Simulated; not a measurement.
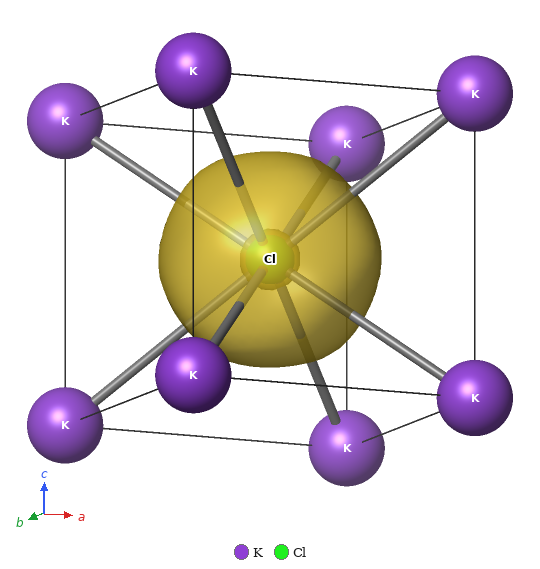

The picture shows: KCl. Isosurface of the electron localisation function at 0.65 (yellow), seen at an oblique angle. Only the valence region is drawn (cores and ρ < 0.01 e/Å³ removed). Sticks mark near contacts.

Space group Pm-3m; a cell that goes back to a database of computed crystals (as listed there, or changed since), not necessarily the ambient phase.

Theory: Kohn-Sham DFT of a periodic cell, PBE0, built-in PAW.

Core electrons are frozen (PAW), and the valence fields are smoothed inside the atomic spheres.

> Identify the bonds, lone pairs and shells in this picture.

The ELF exceeds this value in one region wrapped around Cl (its valence shell), counted in one cell of 2 atoms. Any copies at cell faces, edges or corners count once. Along the contacts the grid gives the following. K–Cl (3.26 Å): the ELF is about 0.05 at the midpoint: a largely ionic contact.

> Metal or insulator at this level of theory?

It is gapped, with a Kohn–Sham gap of 7.1 eV on the k-point mesh (the band edges may lie off the mesh, which would make the gap smaller).

The PBE0 single point behind this (2 atoms in its input) took 7 s (wall time) on one NVIDIA H100 GPU, with 2 threads of AMD EPYC 7R13 (Zen 3). The host was shared with other jobs. The program was a development build.
